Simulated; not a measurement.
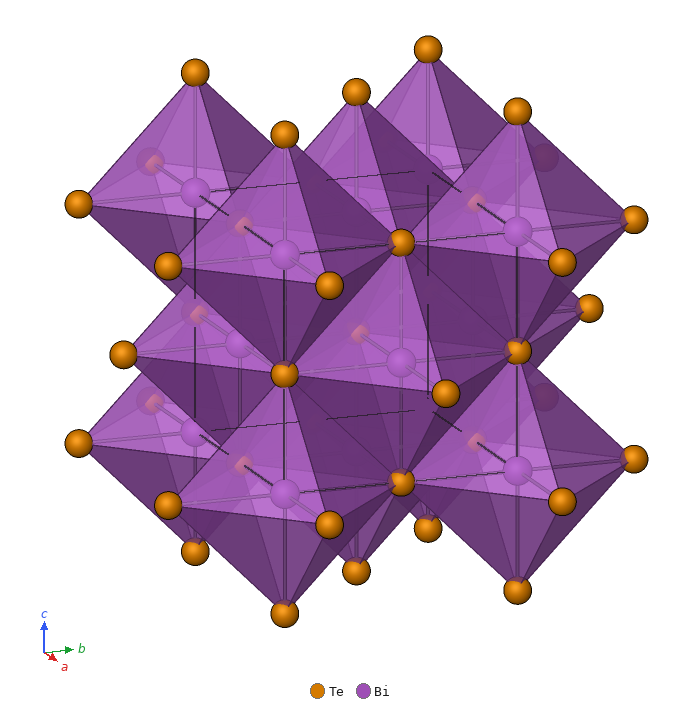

We look at a polyhedral model of the crystal slightly off an axis. Atoms at the boundary of the drawn cell (a repeat of the simulation cell) (the box) are drawn once for each face, edge or corner they touch. A few atoms beyond the faces are included. Cell: a = 6.470 Å, b = 6.470 Å, c = 6.470 Å, α = 90.00°, β = 90.00°, γ = 89.28°.

The material is BiTe. Strictly the space group is Immm (No. 71, within 0.01 Å). It is a distorted form of a face-centred cubic structure, space group Fm-3m (No. 225) within 0.25 Å: rock salt (NaCl type). Cell content: 4 Bi, 4 Te, that is 4 formula units. The polyhedra are BiTe6 octahedra; they share corners and edges. Around each Te lie six Bi in an octahedral arrangement at about 3.2 Å. Each Bi is bonded to six Te in an octahedral arrangement at about 3.2 Å. The bonds build a three-dimensional framework.

It derives from a structure as deposited in the Crystallography Open Database. The cell was then strained or its atoms displaced on purpose. An electronic-structure calculation with the program was run on it.

Timing: the PBEsol single point behind this (2 atoms in its input) took 80 s of wall time on one thread of Intel Xeon at 2.5 GHz (Skylake/Cascade Lake), with a peak memory of 0.7 GiB. The host was shared, and the program was a development build.
